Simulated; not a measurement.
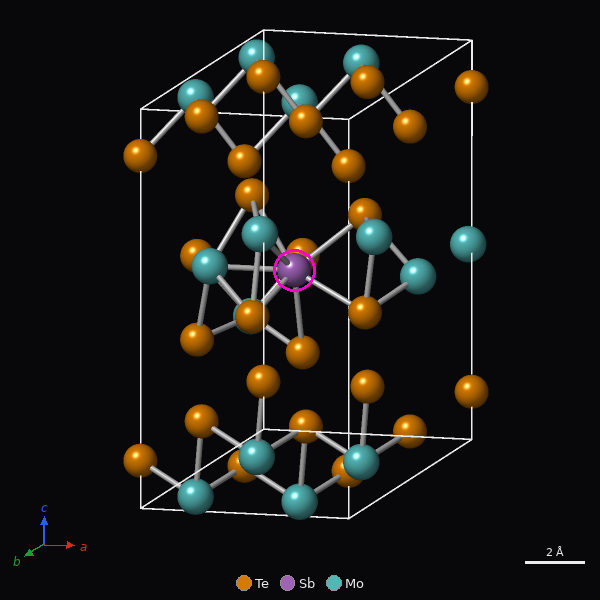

Drawn in the ball-and-stick manner and seen from a general direction. Atoms at the boundary of the supercell (the box) are drawn once for each face, edge or corner they touch. The host is Te2Mo, in a cell of 24 sites, and the cell carries a charge of -1. A ring marks the defect's site.

> How does this supercell depart from the perfect host?

Antimony on a molybdenum site (a substitutional impurity). It is bonded to six Te and two Mo (about 2.9 to 3.1 Å to Te, 2.9 Å to Mo). Some metal-metal contacts may not be counted.

The atoms were relaxed in the host's cell with DFT PBE, scalar-relativistic, plane waves, PAW.

Cost: the PBE relaxation behind this (24 atoms in its input) took 3.1 min on 4 threads of Arm Neoverse V2, with a peak memory of 3.2 GiB. The machine was shared, so the time is rough. The program was a development build.
